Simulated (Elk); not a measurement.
## Field-gradient calculation of CoO (part 1 of 2)

CoO (Fm-3m, 2 atoms in the cell), computed with DFT, PBE, all-electron APW+lo, Dirac cores, scalar-relativistic bands, spin-polarised (Elk 11.2.3 (patched build)).

The structure derives from an entry of the Crystallography Open Database. The run did not end well. It belongs to a series of runs on one base structure; here: maxscl = 6.

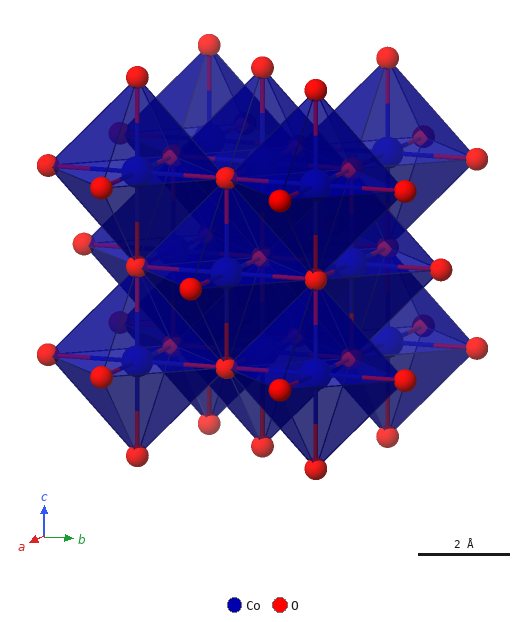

Fig. 1: The structure as given in the input (polyhedral view of the cell 4 times as large as that of the calculation, set on its symmetry axes, seen slightly off an axis; polyhedra are completed across the faces of the cell).

Input (elk.in):
```
tasks
  0
  110
  115
  15

xctype
  20

rgkmax
  8.0

gmaxvr
  16.0

lmaxapw
  10

lmaxo
  7

lmaxi
  3

nrmtscf
  2.0

nempty
  8

epspot
  1e-06

epsengy
  1e-05

maxscl
  6

hmaxvr
  6.0

lradstp
  4

swidth
  0.002

reducebf
  0.5

spinpol
  .true.

tforce
  .true.

sppath
  './'

avec
  0.00000000000 4.02795123464 4.02795123464
  4.02795123464 0.00000000000 4.02795123464
  4.02795123464 4.02795123464 0.00000000000

atoms
  2
  'Co.in'
  1
  0.000000000000 0.000000000000 0.000000000000   0.000 0.000 -0.500
  'O.in'
  1
  0.500000000000 0.500000000000 0.500000000000   0.000 0.000 0.000

ngridk
  13 13 13
```

Standard output:
```
┌─────────────────────────────────┐
│ Elk code version 11.2.3 started │
└─────────────────────────────────┘

┌──────────────────┐
│ Current task : 0 │
└──────────────────┘

Warning(init1): few empty states an atom for a second variation :    8.000000000
 they are its basis, with spin, DFT+U, afieldc (12 by default), in Hartree-Fock and RDMFT; 30 and more for pressures

Warning(gndstate): failed to reach self-consistency after 6 loops

Warning(gndstate): core states of species 1 leak from the muffin-tin :   0.2048794644E-02

Warning(wrtlin): forces by the species files' one radial function for each l
 from d on can be 45 meV/Angstrom off; nxlo 2 with lorbcnd mends it

Warning(gndstate): forces or DFT+U at lmaxo under 8 : 7
 silicon's forces are 2 per cent off at 6: type lmaxo 8 and lmaxapw 10

Warning(gndstate): forces can be off the total's slope: 2 to 8 per cent in diamond at rgkmax 7
 and under, 4e-4 Ha/bohr in iron by PBE: check them with a larger rgkmax

┌────────────────────┐
│ Current task : 110 │
└────────────────────┘

Warning(init1): few empty states an atom for a second variation :    8.000000000
 they are its basis, with spin, DFT+U, afieldc (12 by default), in Hartree-Fock and RDMFT; 30 and more for pressures

Warning(rhonorm): total charge density incorrect for s.c. loop 1
 Calculated :    34.69702724
 Required   :    35.00000000

Info(mossbauer):
 Mossbauer parameters written to MOSSBAUER.OUT

┌────────────────────┐
│ Current task : 115 │
└────────────────────┘

Info(writeefg): electric field gradient written to EFG.OUT

┌───────────────────┐
│ Current task : 15 │
└───────────────────┘

Warning(init1): few empty states an atom for a second variation :    8.000000000
 they are its basis, with spin, DFT+U, afieldc (12 by default), in Hartree-Fock and RDMFT; 30 and more for pressures

Info(writelsj):
 muffin-tin L, S and J expectation values written to LSJ.OUT

┌──────────────────┐
│ Elk code stopped │
└──────────────────┘
```

INFO.OUT (set-up, first and last loops):
```
┌─────────────────────────┐
│ Elk code version 11.2.3 │
└─────────────────────────┘

All units are atomic (Hartree, Bohr, etc.)

┌─────────────────────────────────────────────────┐
│ Ground-state run starting from atomic densities │
└─────────────────────────────────────────────────┘

Lattice vectors :
   0.000000000       4.027951235       4.027951235
   4.027951235       0.000000000       4.027951235
   4.027951235       4.027951235       0.000000000

Reciprocal lattice vectors :
 -0.7799480358      0.7799480358      0.7799480358
  0.7799480358     -0.7799480358      0.7799480358
  0.7799480358      0.7799480358     -0.7799480358

Unit cell volume      :    130.7021127
Brillouin zone volume :    1.897828645

Muffin-tin inner radius fraction :   0.1000000000E-01

Nuclei treated as point charges

Species : 1 (Co)
 parameters loaded from : Co.in
 name : cobalt
 nuclear charge    :   -27.00000000
 electronic charge :    27.00000000
 atomic mass :    107428.6517
 muffin-tin radius :    2.110000000
 number of radial points in muffin-tin :    997
 inner part over the whole radius :   0.9831517416E-02
 number on inner part of muffin-tin    :    713
 approximate nuclear radius :   0.7243775530E-04
 number of mesh points to nuclear radius :    365
 atomic positions (lattice), magnetic fields (Cartesian) :
  1 :   0.00000000  0.00000000  0.00000000    0.00000000  0.00000000 -0.50000000

Species : 2 (O)
 parameters loaded from : O.in
 name : oxygen
 nuclear charge    :   -8.000000000
 electronic charge :    8.000000000
 atomic mass :    29165.12205
 muffin-tin radius :    1.580000000
 number of radial points in muffin-tin :    597
 inner part over the whole radius :   0.9807306492E-02
 number on inner part of muffin-tin    :    417
 approximate nuclear radius :   0.5115538663E-04
 number of mesh points to nuclear radius :    195
 atomic positions (lattice), magnetic fields (Cartesian) :
  1 :   0.50000000  0.50000000  0.50000000    0.00000000  0.00000000  0.00000000

Total number of atoms per unit cell :    2
Total muffin-tin volume :    55.87110163
 ratio of muffin-tin to unit cell volume :   0.4274690016

Spin treatment :
 spin-polarised
 global magnetic field (Cartesian) :    0.000000000       0.000000000       0.000000000
 collinear magnetisation in z-direction

Number of Bravais lattice symmetries :   48
Number of crystal symmetries         :   48
Crystal has inversion symmetry
Real symmetric eigensolver will be used

k-point grid :     13    13    13
k-point offset :    0.000000000       0.000000000       0.000000000
k-point set is reduced with full crystal symmetry group
Total number of k-points :       84

Muffin-tin radius times maximum |G+k| :    8.000000000
 using average radius
Maximum |G+k| for APW functions       :    4.336043360
Maximum (1/2)|G+k|²                   :    9.400636012
Maximum |G| for potential and density :    16.00000000
Constant for pseudocharge density :    8
 order of it for each species :   15  15
 order of it for pair densities of each species (exact exchange by exxq0 0: 16) :   15   9
Radial integration step length :    4

G-vector grid sizes :     30    30    30
Number of G-vectors :     9185

Maximum angular momentum used for
 APW functions            :   10
 outer part of muffin-tin :    7
 inner part of muffin-tin :    3

Total nuclear charge    :   -35.00000000
Total core charge       :    14.00000000
Total valence charge    :    21.00000000
Total excess charge     :    0.000000000
Total electronic charge :    35.00000000

Effective Wigner radius, rₛ :   0.9624436645

Number of empty states         :     16
Total number of valence states :     54
Total number of core states    :     14

Third-order local-orbitals added for an l without core states : T
Total number of local-orbitals :     30

Exchange-correlation functional :     20     0     0
 Perdew-Burke-Ernzerhof, Phys. Rev. Lett. 77, 3865 (1996)
 gradient requirement :    1
 generalised gradient approximation (GGA)

Smearing type :    3
 Fermi-Dirac
Smearing width :   0.2000000000E-02
Effective electronic temperature (K) :    631.5500496

Mixing type :    3
 Broyden mixing, J. Phys. A: Math. Gen. 17, L317 (1984)

Kohn-Sham potential initialised from atomic data

┌──────────────────────────────┐
│ Self-consistent loop started │
└──────────────────────────────┘

┌─────────────────┐
│ Loop number : 1 │
└─────────────────┘

Energies :
 Fermi                       :     0.18042299712534
 sum of occupied eigenvalues :     -846.06038145409
 electron kinetic            :      1489.4318204892
 core electron kinetic       :      1337.5044945356
 Coulomb                     :     -2890.1526762243
 Coulomb potential           :     -2243.2744476393
 nuclear-nuclear             :     -254.87896930060
 electron-nuclear            :     -3035.1474004080
 Hartree                     :      399.87369348426
 Madelung                    :     -1768.5154524047
 xc potential                :     -92.058096562466
 xc effective B-field        :    -0.16957655430822
 external B-field            :      0.0000000000000
 exchange                    :     -66.833779680100
 correlation                 :     -1.5302324634951
 electron entropic           :    -0.13877719754186E-02
 total energy                :     -1469.0862556507
 (external B-field energy excluded from total)

Density of states at Fermi energy :    108.9495141
 (states/Hartree/unit cell)

Estimated indirect band gap :   0.2828006919E-03
 from k-point 76 to k-point 7
Estimated direct band gap   :   0.9383749609E-03
 at k-point 43

Charges :
 core                        :    14.00000000
 valence                     :    21.00000000
 interstitial                :    2.546346869
 muffin-tins (core leakage)
  species : 1 (Co)
   atom 1                    :    25.03061697     (  0.2033878288E-02)
  species : 2 (O)
   atom 1                    :    7.423036165     ( -0.1789175643E-06)
 total in muffin-tins        :    32.45365313
 total calculated charge     :    34.99742203
 total charge                :    35.00000000
 error                       :   0.2577974688E-02

Moments :
 interstitial                :   0.5171300834E-01
 muffin-tins
  species : 1 (Co)
   atom 1                    :    2.775714382
  species : 2 (O)
   atom 1                    :   0.1727183539
 total in muffin-tins        :    2.948432736
 total moment                :    3.000145744

┌─────────────────┐
│ Loop number : 2 │
└─────────────────┘

Energies :
 Fermi                       :     0.18083261547330
 sum of occupied eigenvalues :     -846.02533853287
 electron kinetic            :      1488.0074075358
 core electron kinetic       :      1336.7463157449
 Coulomb                     :     -2890.1748089746
 Coulomb potential           :     -2243.2170678662
 nuclear-nuclear             :     -254.87896930060
 electron-nuclear            :     -3035.2481475892
 Hartree                     :      399.95230791526
 Madelung                    :     -1768.5662750414
 xc potential                :     -90.677965660495
 xc effective B-field        :    -0.16928428691966
 external B-field            :      0.0000000000000
 exchange                    :     -66.832998859376
 correlation                 :     -1.5304317264941
 electron entropic           :    -0.13885656925326E-02
 total energy                :     -1470.5322205903
 (external B-field energy excluded from total)

Density of states at Fermi energy :    108.9608646
 (states/Hartree/unit cell)

Estimated indirect band gap :   0.2945548429E-03
 from k-point 7 to k-point 23
Estimated direct band gap   :   0.1223574701E-02
 at k-point 43

Charges :
 core                        :    14.00000000
 valence                     :    21.00000000
 interstitial                :    2.549735802
 muffin-tins (core leakage)
  species : 1 (Co)
   atom 1                    :    25.03823407     (  0.2032492222E-02)
  species : 2 (O)
   atom 1                    :    7.412030127     ( -0.1787704367E-06)
 total in muffin-tins        :    32.45026420
 total calculated charge     :    34.99742466
 total charge                :    35.00000000
 error                       :   0.2575341695E-02

Moments :
 interstitial                :   0.5219161024E-01
 muffin-tins
  species : 1 (Co)
   atom 1                    :    2.772288322
  species : 2 (O)
   atom 1                    :   0.1756232196
 total in muffin-tins        :    2.947911542
 total moment                :    3.000103152

RMS change in Kohn-Sham potential (target) :    2.768718808     (  0.1000000000E-05)
Absolute change in total energy (target)   :    1.445964940     (  0.1000000000E-04)

[... loops left out ...]

┌─────────────────┐
│ Loop number : 5 │
└─────────────────┘

Energies :
 Fermi                       :     0.28567426815307
 sum of occupied eigenvalues :     -840.86824884948
 electron kinetic            :      1488.1120604663
 core electron kinetic       :      1337.5295890192
 Coulomb                     :     -2888.4673966553
 Coulomb potential           :     -2242.5968920764
 nuclear-nuclear             :     -254.87896930060
 electron-nuclear            :     -3032.4358367117
 Hartree                     :      398.84740935698
 Madelung                    :     -1767.1689506171
 xc potential                :     -86.301254137630
 xc effective B-field        :    -0.10733592282516
 external B-field            :      0.0000000000000
 exchange                    :     -66.632596919868
 correlation                 :     -1.5347604765460
 electron entropic           :    -0.16810809811366E-02
 total energy                :     -1468.5243746664
 (external B-field energy excluded from total)

Density of states at Fermi energy :    132.7085248
 (states/Hartree/unit cell)
```

Timing: the Elk run behind this (2 atoms in its input) lasted 50 s of wall time on one thread (processor not recorded).
